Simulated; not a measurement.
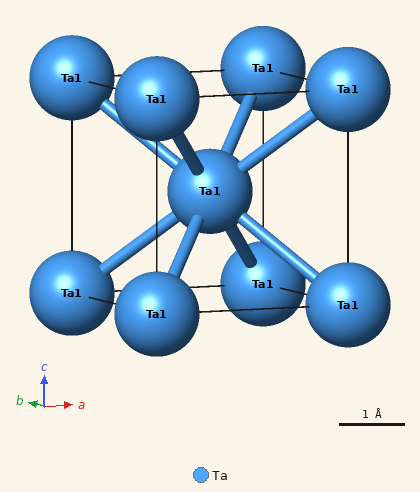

*The structure as given in the input (ball-and-stick view of the cell 2 times as large as that of the calculation, set on its symmetry axes, seen at an oblique angle; atoms are numbered from 1 in the order of the input). An atom can appear more than once, as a periodic image.*

Near neighbours in the periodic cell (some may lie outside the picture): Ta has 8 Ta at 2.85 Å.

# Geometry relaxation of Ta

- system: Ta (I4/mmm, 1 atom in the cell)
- method: DFT r2SCAN, scalar-relativistic, plane waves, PAW, no spin polarisation

The structure derives from an entry of the Crystallography Open Database. It belongs to a series of runs on one base structure; here: film's bulk on the substrate's plane, third vector and atoms relaxed. Figures and captions count atoms from 1; the log counts them from 0 in places.

The program's output
```
Warning: crystal.symmetry: narrowed to the stabiliser of the k-point mesh — unitary ops 16 → 4; excluded 12 operations that carry a point of the 11×11×20 mesh (shift [0, 0, 0]) off the mesh (the run samples exactly the mesh kpoints.mp_grid names, as under crystal.symmetry.detect: false, and its converged state has the mesh's symmetry, not the crystal's; ε∞, the Born charges and the force constants of a linear response (`dielectric:` by the response, `phonons.method: dfpt`) are averaged over those of the crystal's operations that the state keeps within a tolerance, where `mesh_tensors`, `unaveraged_element` or `gamma_mean_max_change_ev_ang2` stands beside them; a row that `dielectric.field_direction` solves alone is averaged likewise, with nothing beside; a Γ-centred mesh of equal divisions is mapped onto itself by every operation and keeps the whole group, as does a half-shifted one under kpoints.further_shifts: images)
Engine: dft, x86_64-unknown-linux-gnu
Pseudopotentials: kind: paw
Pseudopotential: Ta, paw, valence charge 13, recommended cutoff 500 eV (meta_gga), Ta.paw
Functional definition: r2SCAN
  parameter k0 = 0.174
  parameter k1 = 0.065
  parameter a1 = 4.9479
  exchange = r2scan_x(k0 = k0, k1 = k1, a1 = a1)
  correlation = r2scan_c
Crystal: 1 atoms, lattice volume = 17.812 Å³
Basis set: ecut = 500 eV, 447 PW (Γ), exchange–correlation on 96×96×96 points (64 copies of the dense FFT grid, shifted against one another)
Bands: 11, of which v1, the nominal top of the filled ones, is band 7 counted from 1 (6 counted from 0)
Symmetry: 4 space group operations
k-points: 666 of 2420
Non-local potential: Ta, projectors of the file, l = 0: 3, l = 1: 2, l = 2: 2, l = 3: 1
PAW form: soft (Blöchl's): semilocal exchange-correlation on the pseudo side does not see the compensation charge
PAW frozen core: Ta, regenerated for the run's functional (the file was generated under x = pbe(κ = 0.804, μ = 0.2195149727645171), c = pbe(β = 0.06672455060314922))
PAW one-centre angular grid: Ta, 590 points (default); XC on 160 Gauss nodes
Initial density: superposition of atomic densities (neutral atoms: chi_scale 0, normalization atom), corrected by the library's trained network
Initial wavefunctions: pseudopotential atomic-orbital guess
Functional: x = r2scan, c = r2scan; τ floored in thin density (d = 2e-4 eV/Å³)
SCF iter   1: F=—  HF=-9944.296740 eV  |F-HF|=—  |Δ(HF+E_count)|=         —  Δρ=6.16e-3  dr2=1.72e-3  dr2_τ=1.60e-2  ethr=1.77e-3  ⟨swp⟩=5.5  Hψ=43915  notcnv=0
preconditioner: auto → none  [metal: Δε(μ)=0.004 eV  Ē_g=8.851 eV  σ=0.100 eV  W_gap=0.02  n_scr=0 (ndim 8)  ℏωp=19.7 eV  f_vac=0.000  D(μ)=1.14/eV (n_scr^D=12)]
SCF iter   2: F=—  HF=-9944.315114 eV  |F-HF|=—  |Δ(HF+E_count)|=   1.84e-2  Δρ=3.57e-3  dr2=6.63e-4  dr2_τ=2.28e-4  ethr=1.32e-5  ⟨swp⟩=2.0  Hψ=18206  notcnv=0  defer=121
SCF iter   3: F=—  HF=-9944.315916 eV  |F-HF|=—  |Δ(HF+E_count)|=   8.01e-4  Δρ=3.51e-4  dr2=1.65e-5  dr2_τ=1.32e-5  ethr=5.10e-6  ⟨swp⟩=2.0  Hψ=10355  notcnv=0  defer=121
SCF iter   4: F=—  HF=-9944.315913 eV  |F-HF|=—  |Δ(HF+E_count)|=   3.13e-6  Δρ=1.49e-4  dr2=1.65e-6  dr2_τ=8.83e-7  ethr=1.27e-7  ⟨swp⟩=2.5  Hψ=11154  notcnv=0  defer=121
SCF iter   5: F=—  HF=-9944.315913 eV  |F-HF|=—  |Δ(HF+E_count)|=   7.50e-7  Δρ=8.77e-5  dr2=5.56e-7  dr2_τ=2.22e-7  ethr=1.27e-8  ⟨swp⟩=1.0  Hψ=7155  notcnv=0  defer=121
SCF iter   6: F=-9944.315914 eV  HF=-9944.315914 eV  |F-HF|=2.04e-8  |Δ(HF+E_count)|=   2.26e-7  Δρ=2.17e-5  dr2=3.90e-8  dr2_τ=1.98e-8  ethr=7.69e-10  ⟨swp⟩=7.2  Hψ=42763  notcnv=0
SCF 1 converged in 6 iterations: F = -9944.315914 eV  dr2 = 3.90e-8
  greatest PAW one-centre occupation: 0.998 electrons in one spin orbital (limit 2), on the Ta atom at site 0 (counted from 0), in its partial waves of l = 0
relax step   1: F+E_penalty+E_count = -9944.31591369 eV  Δ(F+E_penalty+E_count) = +0.000e0 eV  max|allowed force component| = 0.000e0 eV/Å  Δτ_max = 0.0000 Å  P = +2.947 GPa  Ω = 17.812 Å³  fix = [a, b, gamma]  reactions: a +4.361, b +4.361 GPa; gamma -0.094 GPa/rad  (6 SCF iters, dr2 threshold 1.00e-7 eV, accepted)
Crystal: 1 atoms, lattice volume = 17.833 Å³
Initial density: handed on by an earlier stage of this run
Initial wavefunctions: those handed on with the density
iter 1 solved again at ethr=5.61e-8 eV; its pass at ethr=3.10e-3 eV (dr2=7.29e-6 eV) is discarded
SCF iter   1: F=—  HF=-9944.315859 eV  |F-HF|=—  |Δ(HF+E_count)|=         —  Δρ=2.62e-4  dr2=1.01e-5  dr2_τ=4.23e-5  ethr=5.61e-8  ⟨swp⟩=2.2  Hψ=49925  notcnv=0
preconditioner: auto → none  [metal: Δε(μ)=0.004 eV  Ē_g=8.837 eV  σ=0.100 eV  W_gap=0.02  n_scr=0 (ndim 8)  ℏωp=19.7 eV  f_vac=0.000  D(μ)=1.11/eV (n_scr^D=12)]
SCF iter   2: F=—  HF=-9944.315905 eV  |F-HF|=—  |Δ(HF+E_count)|=   4.65e-5  Δρ=9.30e-5  dr2=5.81e-7  dr2_τ=1.79e-7  ethr=5.61e-8  ⟨swp⟩=2.0  Hψ=10996  notcnv=0
SCF iter   3: F=—  HF=-9944.315906 eV  |F-HF|=—  |Δ(HF+E_count)|=   4.94e-7  Δρ=5.22e-5  dr2=1.75e-7  dr2_τ=9.53e-9  ethr=5.79e-10  ⟨swp⟩=9.5  Hψ=48813  notcnv=0
SCF iter   4: F=-9944.315906 eV  HF=-9944.315906 eV  |F-HF|=1.36e-8  |Δ(HF+E_count)|=   1.62e-7  Δρ=1.65e-5  dr2=1.76e-8  dr2_τ=9.58e-10  ethr=5.79e-10  ⟨swp⟩=8.0  Hψ=35846  notcnv=0
SCF 2 converged in 4 iterations: F = -9944.315906 eV  dr2 = 1.76e-8
relax step   2: F+E_penalty+E_count = -9944.31590616 eV  Δ(F+E_penalty+E_count) = +7.524e-6 eV  max|allowed force component| = 0.000e0 eV/Å  Δτ_max = 0.0000 Å  P = +2.702 GPa  Ω = 17.833 Å³  energy of the carried Pulay correction = -7.845e-6 eV  fix = [a, b, gamma]  reactions: a +4.148, b +4.148 GPa; gamma -0.086 GPa/rad  (4 SCF iters, dr2 threshold 7.53e-8 eV, accepted)
Crystal: 1 atoms, lattice volume = 17.821 Å³
iter 1 solved again at ethr=7.17e-9 eV; its pass at ethr=3.10e-3 eV (dr2=9.32e-7 eV) is discarded
SCF iter   1: F=—  HF=-9944.315905 eV  |F-HF|=—  |Δ(HF+E_count)|=         —  Δρ=9.26e-5  dr2=1.31e-6  dr2_τ=1.08e-5  ethr=7.17e-9  ⟨swp⟩=3.3  Hψ=54905  notcnv=0
preconditioner: auto → none  [metal: Δε(μ)=0.002 eV  Ē_g=8.844 eV  σ=0.100 eV  W_gap=0.01  n_scr=0 (ndim 8)  ℏωp=19.7 eV  f_vac=0.000  D(μ)=1.11/eV (n_scr^D=12)]
SCF iter   2: F=—  HF=-9944.315919 eV  |F-HF|=—  |Δ(HF+E_count)|=   1.36e-5  Δρ=3.74e-5  dr2=1.09e-7  dr2_τ=2.70e-8  ethr=7.17e-9  ⟨swp⟩=2.0  Hψ=11070  notcnv=0
SCF iter   3: F=-9944.315919 eV  HF=-9944.315919 eV  |F-HF|=2.77e-8  |Δ(HF+E_count)|=   8.77e-8  Δρ=2.15e-5  dr2=3.40e-8  dr2_τ=2.00e-9  ethr=7.62e-10  ⟨swp⟩=8.8  Hψ=43641  notcnv=0
SCF 3 converged in 3 iterations: F = -9944.315919 eV  dr2 = 3.40e-8
relax step   3: F+E_penalty+E_count = -9944.31591921 eV  Δ(F+E_penalty+E_count) = -1.305e-5 eV  max|allowed force component| = 0.000e0 eV/Å  Δτ_max = 0.0000 Å  P = +2.848 GPa  Ω = 17.821 Å³  energy of the carried Pulay correction = -3.179e-6 eV  fix = [a, b, gamma]  reactions: a +4.273, b +4.273 GPa; gamma -0.090 GPa/rad  (3 SCF iters, dr2 threshold 9.91e-8 eV, accepted)
Initial wavefunctions: pseudopotential atomic-orbital guess (no wavefunctions were taken with the density)
iter 1 solved again at ethr=2.12e-8 eV; its pass at ethr=3.10e-3 eV (dr2=2.75e-6 eV) is discarded
SCF iter   1: F=—  HF=-9944.315923 eV  |F-HF|=—  |Δ(HF+E_count)|=         —  Δρ=2.15e-5  dr2=3.42e-8  dr2_τ=2.37e-9  ethr=2.12e-8  ⟨swp⟩=3.4  Hψ=65651  notcnv=0
preconditioner: auto → none  [metal: Δε(μ)=0.003 eV  Ē_g=8.844 eV  σ=0.100 eV  W_gap=0.02  n_scr=0 (ndim 8)  ℏωp=19.7 eV  f_vac=0.000  D(μ)=1.11/eV (n_scr^D=12)]
SCF iter   2: F=—  HF=-9944.315922 eV  |F-HF|=—  |Δ(HF+E_count)|=   3.41e-7  Δρ=1.19e-5  dr2=1.02e-8  dr2_τ=6.40e-10  ethr=2.63e-10  ⟨swp⟩=1.6  Hψ=8230  notcnv=0
SCF iter   3: F=-9944.315922 eV  HF=-9944.315922 eV  |F-HF|=0.00e0  |Δ(HF+E_count)|=   9.58e-9  Δρ=3.99e-7  dr2=1.23e-11  dr2_τ=4.44e-12  ethr=1.00e-12  ⟨swp⟩=5.4  Hψ=38262  notcnv=0
SCF 4 converged in 3 iterations: F = -9944.315922 eV  dr2 = 1.23e-11
relax step   4: F+E_penalty+E_count = -9944.31592225 eV  Δ(F+E_penalty+E_count) = -3.043e-6 eV  max|allowed force component| = 0.000e0 eV/Å  Δτ_max = 0.0000 Å  P = +2.848 GPa  Ω = 17.821 Å³  fix = [a, b, gamma]  reactions: a +4.273, b +4.273 GPa; gamma -0.090 GPa/rad  stress off target by 5.73e-3 GPa on what of the cell is left free  SCF on the basis re-selected at this cell (its energy is not comparable with the rows above)  (3 SCF iters)
```

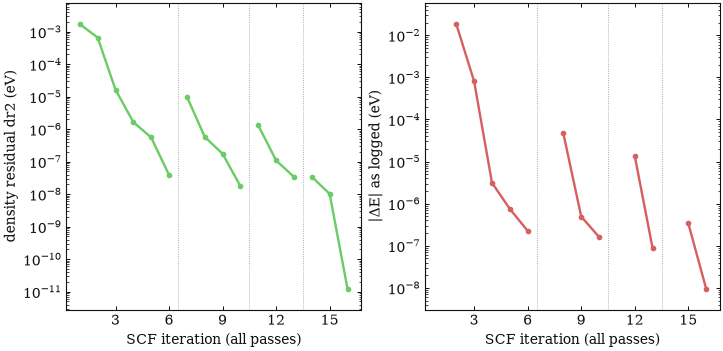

*Convergence of the self-consistent field: density residual dr2 and size of the energy change against the SCF iteration. The dotted lines part the SCF passes of the relaxation: geometry steps, rejected trials and re-solves on a re-selected basis.*

The passes take 6, 4, 3 and 3 iterations.

```
basis re-selected at this cell: Δ(F+E_penalty+E_count) = -3.043e-6 eV, ΔP = -0.001 GPa vs the last step (what re-selecting the basis moved, of the pressure what is left beyond the Pulay correction that the steps carried, after the strain that the cell walked since its last selection, with what the two solves' SCF thresholds leave and, on support functions, any second-order correction that the steps lacked; it is no measure of the basis error at this ecutwfc). This SCF's stress stands 5.73e-3 GPa from its target on what of the cell is left free (relax.cell.stress_tol is 1.00e-1 GPa) and its largest allowed force component is 0.00e0 eV/Å (relax.f_tol is 1.00e-2 eV/Å): within both
SCF converged after 3 iterations
Free energy (F): -9944.315922 eV
Harris-Foulkes:  -9944.315922 eV  (|F-HF|=0.00e0)
Internal energy: -9944.310363 eV  (E = F + TS)
E sigma→0 (E₀):  -9944.313143 eV
Entropy (-TS):   -0.005559 eV (-5.559 meV/atom)
Fermi energy:    18.696518 eV
--- Per-component energies (eV) ---
  E_band       = -113.416257
  E_kinetic    = 367.433659
  E_local      = -541.543309  (includes V_loc(G=0)·N_el)
  E_nonlocal   = 15.133156
  E_hartree    = 188.613918
  E_xc         = -204.579388
  E_vxc        = -222.311529  (∫ρ·V_xc dr)
  E_paw        = -8423.087273  (= ΣΔE_a)
  E_vpaw       = -120.593037  (= ΣTr[D̂ρ^β])
  E_aug_tail   = 0.000077  (compensation charges beyond the density's cutoff)
  E_vtau       = 11.236835  (kinetic-family band-sum trace: ∫τ·v_τ [+ j·A + Jᵃ·Aᵃ] dr)
  E_ewald      = -1345.524924
  E_core_change = -0.756280  (= ΣΔE_core)
  E_smearing   = -0.005559  (= −TS)
  E_closure    = -0.000000  (closes the sum)
  Σ components = -9944.315922   (vs F -9944.315922, Δ=0.00e0)
--- Forces (eV/Å), atoms counted from 1 ---
  atom   1  Ta     0.00000000     0.00000000     0.00000000
  max |Σ_I F_I| component: 0.00e0 eV/Å
--- Stress (GPa, compression-positive) ---
        4.273477       0.089652      -0.004044
        0.089652       4.273477       0.004044
       -0.004044       0.004044      -0.003481
  P = ⅓ Tr σ = 2.8478 GPa (28.478 kbar)
--- Band table (eV; the first three rows and the last of 666) ---
  k-point 0: bands = ["-50.1634", "-15.4193", "-15.4117", "-15.4092", "10.3766", "19.4020", "19.4029", "19.8903", "22.7310", "23.3889", "33.5959"]
  k-point 1: bands = ["-50.1573", "-15.4625", "-15.4321", "-15.4302", "10.6005", "19.3932", "19.3941", "19.9947", "22.3402", "23.4849", "34.0607"]
  k-point 2: bands = ["-50.1395", "-15.5826", "-15.4916", "-15.4899", "11.2461", "19.3984", "19.3994", "20.3045", "21.3592", "23.7311", "35.2373"]
  k-point 665: bands = ["-50.0255", "-16.6754", "-15.8599", "-15.4627", "14.2221", "16.8866", "20.1466", "23.1034", "24.5226", "26.9509", "31.1845"]
--- Relaxed structure (3 steps of the walk, 3 accepted, 1 SCFs on fresh bases) ---
  F+E_penalty+E_count = -9944.31592225 eV   max|allowed force component| = 0.000e0 eV/Å   (the final SCF, on the basis selected at the relaxed cell)
  cell:  # Å, volume = 17.8207 Å³
    - [3.2517895296064054, 2.1179360872282364e-7, -0.0011736338392202739]
    - [2.1179360872282364e-7, 3.2517895296064054, 0.0011736338392202739]
    - [1.6252866819957779, -1.6252866819957779, 1.6841375703060784]
  atoms:
    - { symbol: Ta, position: [0.0, 0.0, 0.0] }
```

Trajectory as extended XYZ (Å, eV, eV/Å), 4 frames, from step=1 to step=4
```
1
Lattice="3.2518 0.0000 0.0000 0.0000 3.2518 0.0000 1.6259 -1.6259 1.6845" Properties=species:S:1:pos:R:3:forces:R:3 step=1 energy=-9944.31591 pressure_GPa=2.95
Ta    0.0000    0.0000    0.0000    0.0000   0.0000   0.0000
1
Lattice="3.2518 0.0000 -0.0018 0.0000 3.2518 0.0018 1.6250 -1.6250 1.6847" Properties=species:S:1:pos:R:3:forces:R:3 step=2 energy=-9944.31591 pressure_GPa=2.70
Ta    0.0000    0.0000    0.0000    0.0000   0.0000   0.0000
1
Lattice="3.2518 0.0000 -0.0012 0.0000 3.2518 0.0012 1.6253 -1.6253 1.6841" Properties=species:S:1:pos:R:3:forces:R:3 step=3 energy=-9944.31592 pressure_GPa=2.85
Ta    0.0000    0.0000    0.0000    0.0000   0.0000   0.0000
1
Lattice="3.2518 0.0000 -0.0012 0.0000 3.2518 0.0012 1.6253 -1.6253 1.6841" Properties=species:S:1:pos:R:3:forces:R:3 step=4 energy=-9944.31592 pressure_GPa=2.85
Ta    0.0000    0.0000    0.0000    0.0000   0.0000   0.0000
```

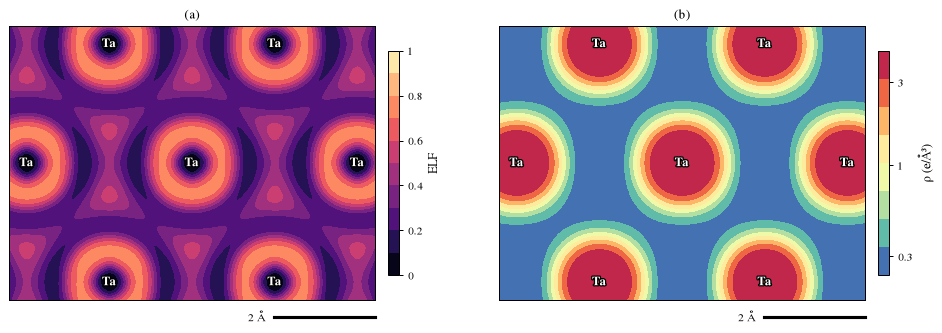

*(a) electron localisation function; (b) valence pseudo-density on the (101) plane of the conventional cell.*

Atoms in the plane: Ta. Ta–Ta (2.85 Å): the density is about 0.3 e/Å³ at the midpoint; the ELF is about 0.30 at the midpoint (no localised pair between them). Away from the nuclei the density in this plane falls to 0.23 e/Å³ at its lowest. The ELF has a maximum of about 0.50 in the space between the atoms. The strong features right at Ta lie inside the PAW spheres (semicore, d or f shells) and say nothing about bonding. The plotted fields are those of the smooth pseudo-waves, so they aren't physical inside the PAW spheres.

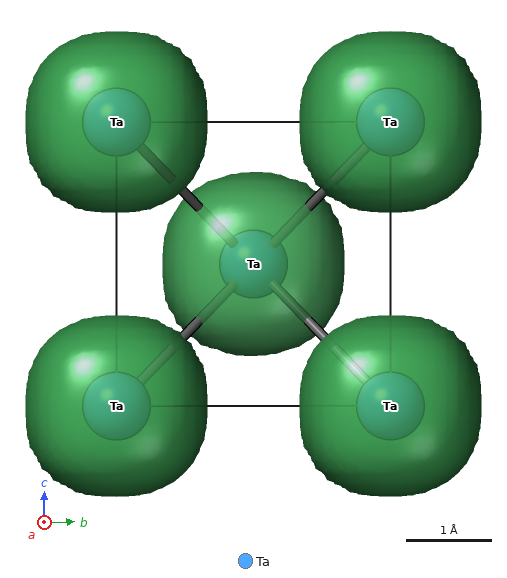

*Isosurface of the valence electron density at 0.4 e/Å³ (green), seen along the a axis. Sticks mark near contacts. The outline is the cell set on symmetry axes.*

At this value the density breaks into separate islands; it holds about 75 % of the electrons treated as valence (semicore included). It is pinched off along the Ta–Ta (2.85 Å) contacts. On the grid the lowest density along these lines, outside the cores, is 0.31 e/Å³ (Ta–Ta, 2.85 Å).

The run was set up as follows.

The input
```yaml
crystal:
  lattice:
    - [3.2517897414, 0.0, 0.0]
    - [0.0, 3.2517897414, 0.0]
    - [1.6258948707, -1.6258948707, 1.6845229022]
  atoms:
    - { symbol: Ta, position: [0.0, 0.0, 0.0] }
basis:
  ecutwfc: 500
kpoints:
  mp_grid: { grid: [11, 11, 20] }
hamiltonian:
  xc: r2scan
scf:
  occupations: { method: gaussian, width: 0.1 }
output:
  forces: true
  stress: true
  eigenvalues: true
  write_density: true
  write_potential: true
  elf: true
  volumetric_format: npy
relax:
  adjacent_minimum: "off"
  f_tol: 0.01
  max_steps: 50
  cell: { fix: [a, b, gamma], stress_tol: 0.1 }
```

Launch command:
```bash
dft run input.yaml --threads 2 --pin off --max-ram 5120MiB --backend cpu --events-out ev --progress --plain --runs-dir out
```

Results in brief

| quantity | value |
| --- | --- |
| outcome | converged |
| space group (tolerance 0.01 Å) | I4/mmm (139) |
| electrons treated | 13 |
| free energy | −9944.3159 eV |
| Fermi energy | 18.697 eV |
| gap on the k-point mesh | none (metallic) |
| pressure | 2.85 GPa |
| final volume | 17.82 Å³ |
| largest force (length of the vector) at the end | under 0.001 eV/Å |
| final cell | a = 3.252 Å, b = 3.252 Å, c = 2.849 Å, α = 124.76°, β = 55.24°, γ = 90.00° |
| hardware | 2 threads of Intel Xeon (Granite Rapids), 32 GiB of memory available, shared host |
| wall time | 31 s (CPU time 60 s) |
| peak memory | 0.57 GiB |

Remarks

Warnings of the run: the k-point mesh lowers the symmetry that the run can use. Spin–orbit coupling is left out, which matters for Ta.
